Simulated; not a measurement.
System: Li₂Se, space group Fm-3m (No. 225).

The cell holds 3 atoms.

Computed with an electronic-structure code: volume and cell lengths of one structure relaxed by several density functionals; plane waves with PAW datasets, Γ-centred k mesh. All runs: no spin polarisation.

```csv
setting,value
occupations,Gaussian
smearing width,0.02 eV
```

The space group named is that of the starting cell.

Predict the volume by functional. The cases: LDA; PBE; PBE+D3(BJ).

LDA gives 16.66 Å³/atom, PBE+D3(BJ) 16.73 Å³/atom and PBE 18.05 Å³/atom.

```csv
functional,volume (Å³/atom),gap on the k mesh (eV)
LDA,16.66,2.742
PBE,18.05,2.981
PBE+D3(BJ),16.73,2.913
```

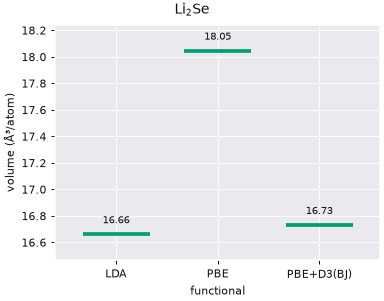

Run times: 3 of the runs behind this (inputs of 3 atoms) took 1.4 to 5.9 s of wall time each, on 1 to 2 threads of Arm Neoverse V2. The hosts were shared with other jobs. The program was a development build.
